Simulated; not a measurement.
**Geometry relaxation of WSi₂ (part 2 of 2)**

Continued. System: WSi₂ (slab, 6 atoms in the cell). Method: DFT PBEsol, scalar-relativistic, plane waves, PAW, no spin polarisation; cutoff 420 eV, 9×9×1 k-mesh, Gaussian smearing of 0.1 eV. The structure derives from an entry of the Crystallography Open Database. The input holds or restrains some coordinates. It belongs to a series of runs on one base structure; here: clean slab, lower half held.

Geometry of the input (Å; fractional positions):
```
3.2025  0.0000  0.0000
0.0000  3.2025  0.0000
0.0000  0.0000  23.4949
Si 0.0000  0.0000  0.3618
W  0.5000  0.5000  0.4168
Si 0.0000  0.0000  0.4719
Si 0.5000  0.5000  0.5281
W  0.0000  0.0000  0.5832
Si 0.5000  0.5000  0.6382
```

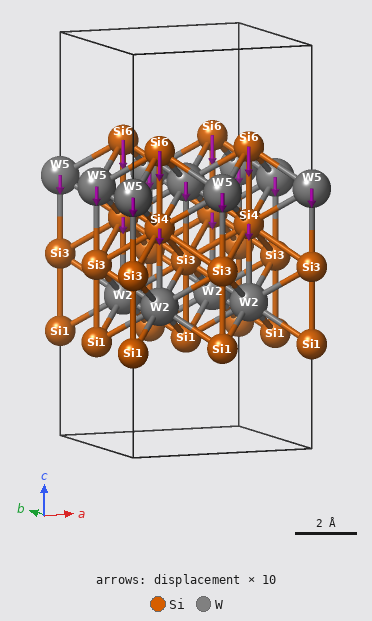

Fig. 1: The starting structure with the displacements as pink arrows, magnified 10 times (ball-and-stick view of the 2 × 2 repeat of the cell, with the vacuum cut short, seen slightly off an axis). After 3 geometry steps the energy has fallen by 4.4 meV per atom. Largest force component left free by the constraints: 0.36 eV/Å at the start, 0.0041 eV/Å at the end. The atom that moves furthest is Si6 (0.10 Å). Largest moves by element: Si 0.10 Å, W 0.07 Å. The cell stays as it was. Among the contacts that change: Si3–W5 2.614 → 2.549 Å, W2–Si4 2.614 → 2.557 Å, Si4–Si6 2.587 → 2.543 Å, Si3–Si4 2.622 → 2.593 Å. (Atoms are counted from 1 in the order of the input.)

```
WARN: The input density's exchange-correlation potential varies sharply where the density is thin. Do not read a vacuum level from v_tot or v_xc, or from such a field of the output density. On a cell that repeats whose density bears no net charge and no dipole along the vacuum's axis use v_es (v_loc + v_h of the components); under efield.dipole_correction with no amplitude use v_es + v_field, which holds any external_charges[].barrier, or the levels of the report's work_function block, which leave it out; under a non-zero efield.amplitude the vacuum is tilted and has no level; on a cell that repeats and bears such a dipole with no correction it is tilted too, and efield.dipole_correction with no amplitude gives each side of its ramp a level where efield: is served; in a cell that repeats whose density bears a net charge (total_charge, or a fill off its count) it is curved and has none; of a slab under crystal.periodic whose density bears no net charge use v_es, which has a level on each side, short of where the two are joined; of another it falls or rises all the way out and has none; of a slab beside external_charges read slab_vacuum_level instead, which it has where they leave it neutral. The grid or the basis barely resolves most such structure, and the values can differ between equally converged runs; as a rule a tighter scf.convergence.dr2_threshold does not remove it. Where the density itself ripples (under the LDA too) a higher basis.ecutwfc lessens it. The files hold the spikes' plane waves up to the density's cutoff. Files: v_tot and the like, and their columns of v_z.tsv (output.write_potential); v_xc and the like, and their columns of v_comp_z.tsv (output.write_potential_components); where files of the output density stand in their place, no point of their own thin density is over the threshold below, and this is of outcome.potential() and, of a run that writes arrays (npy), the arrays of these names. Measured: with its Gaussian average of σ = 0.25 Å subtracted twice, the exchange-correlation potential is over 0.1 eV at 7 of the grid points where the equally averaged density (valence and model cores) is under 1e-3 e/Å³, and 0.151 eV at the most among them, at an averaged density of 1.2e-7 e/Å³. See output.write_potential in the manual, Limitations
SCF converged after 6 iterations
Free energy (F): -22998.261704 eV
Harris-Foulkes:  -22998.261704 eV  (|F-HF|=1.50e-9)
Internal energy: -22998.239256 eV  (E = F + TS)
E sigma→0 (E₀):  -22998.250480 eV
Entropy (-TS):   -0.022448 eV (-3.741 meV/atom)
Fermi energy:    2.504497 eV
Dipole field:    D = 0.002231 V/Å  (p = 0.002970 e·Å, saw-weighted, corrected)
Work function:   Φ+ = 4.5643 eV   Φ− = 4.6167 eV
Levels:          The Fermi level and band energies are counted from a zero that moves with the ramp; work functions are not
--- Per-component energies (eV) ---
  E_band       = -766.947923
  E_kinetic    = 1074.613127
  E_local      = -33435.630983  (includes V_loc(G=0)·N_el)
  E_nonlocal   = 110.366842
  E_hartree    = 16209.663009
  E_xc         = -753.834996
  E_vxc        = -670.606571  (∫ρ·V_xc dr)
  E_paw        = -18868.050206  (= ΣΔE_a)
  E_vpaw       = -265.009705  (= ΣTr[D̂ρ^β])
  E_aug_tail   = -0.000129  (compensation charges beyond the density's cutoff)
  E_efield     = 0.000003  (sawtooth field / dipole correction)
  E_vefield    = 0.003461  (∫n·V_field dr)
  E_ewald      = 12664.064251
  E_core_change = 0.569827  (= ΣΔE_core)
  E_smearing   = -0.022448  (= −TS)
  E_closure    = 0.000000  (closes the sum)
  Σ components = -22998.261704   (vs F -22998.261704, Δ=0.00e0)
--- Forces (eV/Å), atoms counted from 1 ---
  atom   1  Si     0.00000000     0.00000000     0.22894079
  atom   2  W     -0.00000000     0.00000000     0.00009836
  atom   3  Si    -0.00000000     0.00000000    -0.22569167
  atom   4  Si    -0.00000000     0.00000000    -0.00409606
  atom   5  W     -0.00000000     0.00000000     0.00065442
  atom   6  Si     0.00000000     0.00000000     0.00013984
  max |Σ_I F_I| component: 4.57e-5 eV/Å
--- Band table (eV; the first three rows and the last of 15) ---
  k-point 0: bands = ["-71.0707", "-71.0580", "-35.3720", "-35.3579", "-35.3297", "-35.3297", "-35.3289", "-35.3289", "-10.8773", "-8.8365", "-6.9917", "-3.8838", "-2.6880", "-1.0637", "-0.7527", "0.2666", "0.2666", "0.5164", "1.9225", "1.9225", "3.0638", "3.3571", "3.4865", "3.5839", "3.5839", "3.8966", "5.2807", "5.2807"]
  k-point 1: bands = ["-71.0698", "-71.0571", "-35.3689", "-35.3569", "-35.3560", "-35.3547", "-35.3272", "-35.3264", "-10.6822", "-8.6162", "-6.8559", "-3.8653", "-2.5382", "-1.3799", "-0.7616", "-0.1095", "0.3591", "0.3937", "1.5887", "1.9638", "2.3906", "2.5889", "3.0715", "3.7047", "3.8159", "4.6796", "4.7897", "6.2704"]
  k-point 2: bands = ["-71.0675", "-71.0547", "-35.4246", "-35.4235", "-35.3604", "-35.3480", "-35.3207", "-35.3201", "-10.1134", "-7.9853", "-6.4694", "-4.0462", "-2.4532", "-2.1220", "-1.1124", "-0.4056", "0.2814", "0.5134", "0.9971", "1.3272", "1.5974", "2.3050", "3.0092", "3.2505", "4.1205", "4.4838", "5.7094", "6.3695"]
  k-point 14: bands = ["-71.0554", "-71.0426", "-35.5195", "-35.5188", "-35.5173", "-35.5165", "-35.3220", "-35.3123", "-6.8198", "-6.6014", "-4.5705", "-3.9901", "-3.0589", "-2.1214", "-1.4456", "-1.3573", "-1.3197", "-0.9946", "0.0971", "0.5396", "0.9124", "0.9482", "3.4787", "3.5990", "5.3855", "5.6042", "5.6633", "6.0482"]
--- Relaxed structure (4 steps of the walk, 4 accepted, 0 SCFs on fresh bases) ---
  F+E_penalty+E_count = -22998.26170400 eV   max|allowed force component| = 4.096e-3 eV/Å
  atoms:
    - { symbol: Si, position: [0.0, 0.0, 0.36178079230000004] }
    - { symbol: W, position: [0.5, 0.5, 0.41683582630000005] }
    - { symbol: Si, position: [0.0, 0.0, 0.4718908602] }
    - { symbol: Si, position: [0.5, 0.5, 0.5256715109044154] }
    - { symbol: W, position: [-6.76556279063118e-35, 0.0, 0.5803889437297036] }
    - { symbol: Si, position: [0.5, 0.5, 0.6338901764216314] }
```

Trajectory as extended XYZ (Å, eV, eV/Å), 4 frames, from step=1 to step=4
```
6
Lattice="3.2025 0.0000 0.0000 0.0000 3.2025 0.0000 0.0000 0.0000 23.4949" Properties=species:S:1:pos:R:3:forces:R:3 step=1 energy=-22998.23551
Si    0.0000    0.0000    8.5000    0.0000   0.0000   0.2099
W     1.6013    1.6013    9.7935    0.0000   0.0000   0.3573
Si    0.0000    0.0000   11.0870    0.0000   0.0000   0.0987
Si    1.6013    1.6013   12.4079    0.0000   0.0000  -0.0987
W     0.0000    0.0000   13.7014    0.0000   0.0000  -0.3573
Si    1.6013    1.6013   14.9949    0.0000   0.0000  -0.2099
6
Lattice="3.2025 0.0000 0.0000 0.0000 3.2025 0.0000 0.0000 0.0000 23.4949" Properties=species:S:1:pos:R:3:forces:R:3 step=2 energy=-22998.25905
Si    0.0000    0.0000    8.5000    0.0000   0.0000   0.2377
W     1.6013    1.6013    9.7935    0.0000   0.0000  -0.0297
Si    0.0000    0.0000   11.0870    0.0000   0.0000  -0.2593
Si    1.6013    1.6013   12.3588    0.0000   0.0000  -0.1222
W     0.0000    0.0000   13.6233    0.0000   0.0000   0.2525
Si    1.6013    1.6013   14.9063    0.0000   0.0000  -0.0792
6
Lattice="3.2025 0.0000 0.0000 0.0000 3.2025 0.0000 0.0000 0.0000 23.4949" Properties=species:S:1:pos:R:3:forces:R:3 step=3 energy=-22998.26135
Si    0.0000    0.0000    8.5000    0.0000   0.0000   0.2320
W     1.6013    1.6013    9.7935    0.0000   0.0000   0.0002
Si    0.0000    0.0000   11.0870    0.0000   0.0000  -0.2255
Si    1.6013    1.6013   12.3548    0.0000   0.0000  -0.0367
W     0.0000    0.0000   13.6339    0.0000   0.0000   0.0724
Si    1.6013    1.6013   14.9021    0.0000   0.0000  -0.0426
6
Lattice="3.2025 0.0000 0.0000 0.0000 3.2025 0.0000 0.0000 0.0000 23.4949" Properties=species:S:1:pos:R:3:forces:R:3 step=4 energy=-22998.26170
Si    0.0000    0.0000    8.5000    0.0000   0.0000   0.2289
W     1.6013    1.6013    9.7935    0.0000   0.0000   0.0001
Si    0.0000    0.0000   11.0870    0.0000   0.0000  -0.2257
Si    1.6013    1.6013   12.3506    0.0000   0.0000  -0.0041
W     0.0000    0.0000   13.6362    0.0000   0.0000   0.0007
Si    1.6013    1.6013   14.8932    0.0000   0.0000   0.0001
```

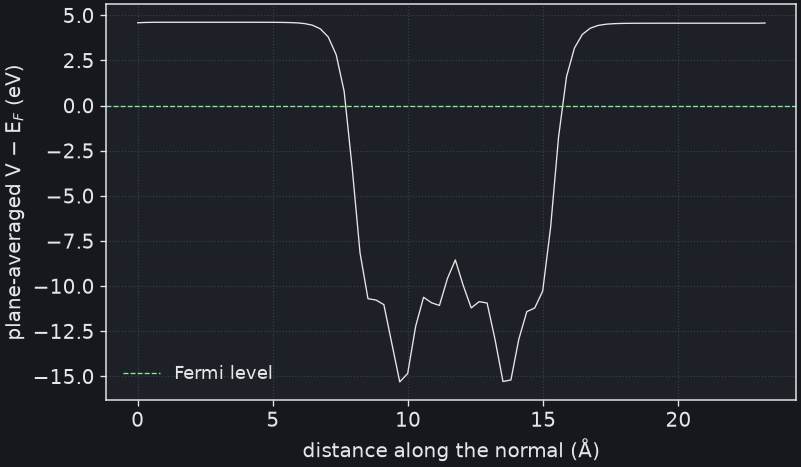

Fig. 2: Plane average of the electrostatic potential energy of an electron across the cell, from the Fermi level. The vacuum level lies 4.56 eV above the Fermi level on the upper side and 4.62 eV on the lower.

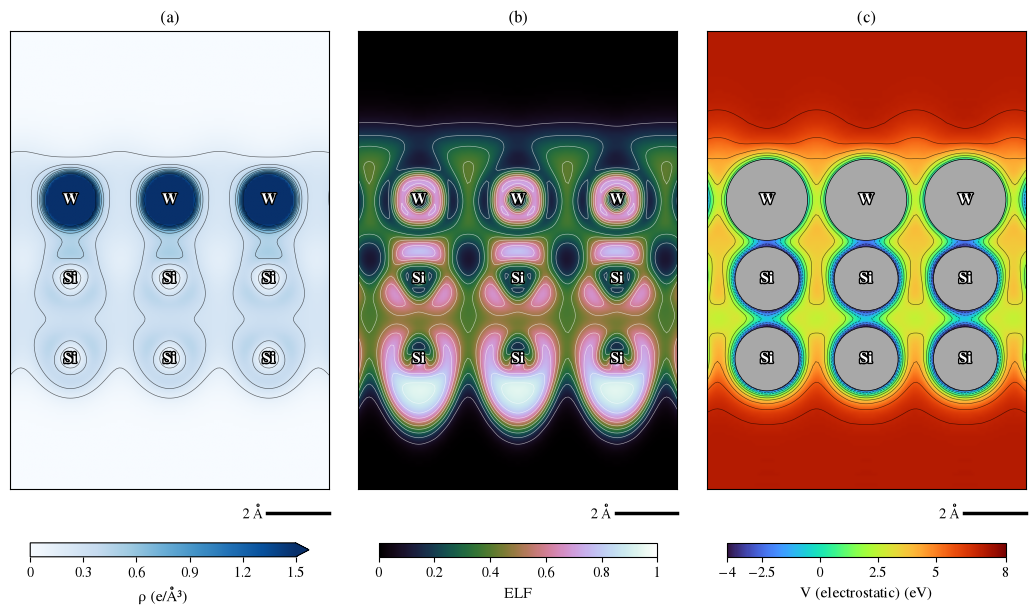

Fig. 3: (a) valence electron density; (b) ELF; (c) electrostatic potential energy of an electron on the (100) plane of the calculation cell, a cut from vacuum to vacuum. Grey discs, where drawn, cover atomic cores. The section cuts through Si and W sites. Si–W (2.55 Å): ρ at the midpoint is about 0.48 e/Å³; the ELF is about 0.45 at the midpoint. Si–Si (2.59 Å): ρ at the midpoint is about 0.33 e/Å³, a local maximum along the line; the ELF is about 0.45 at the midpoint. The density dies away to nearly zero in the vacuum. The strong features right at W lie inside the PAW spheres (semicore, d or f shells) and say nothing about bonding. In a PAW calculation such maps are meaningful between the atoms, not at the nuclei.

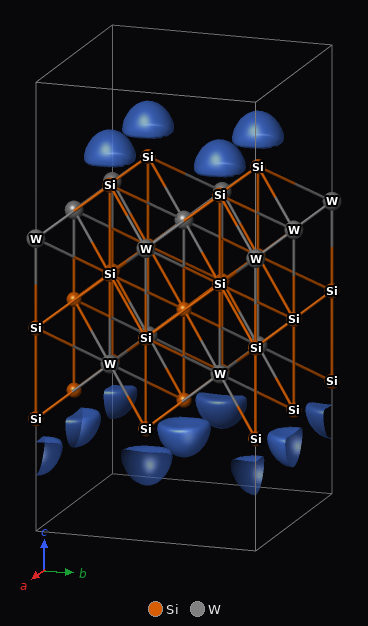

Fig. 4: Isosurface of the ELF at 0.85 (blue), seen slightly off an axis. Only the valence region is drawn (cores and ρ < 0.01 e/Å³ removed). Sticks mark near contacts. Along the contacts the grid gives the following. Si–Si (2.54 Å): the ELF is about 0.50 at the midpoint. Si–W (2.55 Å): the ELF is about 0.45 at the midpoint.

Key numbers

- outcome: converged under the restraints of the input
- electrons treated: 44
- free energy: −22998.2617 eV
- work function, top face: 4.56 eV
- work function, bottom face: 4.62 eV
- Fermi energy: 2.504 eV
- gap on the k-point mesh: none (metallic)
- final volume: 240.96 Å³
- work function (upper face): 4.56 eV
- largest force (length of the vector) at the end, held atoms and coordinates included: 0.229 eV/Å
- wall time: 24 s
- peak memory: 0.5 GiB

The program warns: the exchange-correlation potential is rough where the density is thin. Spin–orbit coupling is left out, which matters for W.

Hardware: one thread of Intel Xeon 6975P-C (Granite Rapids). The host was shared, and the program was a development build.
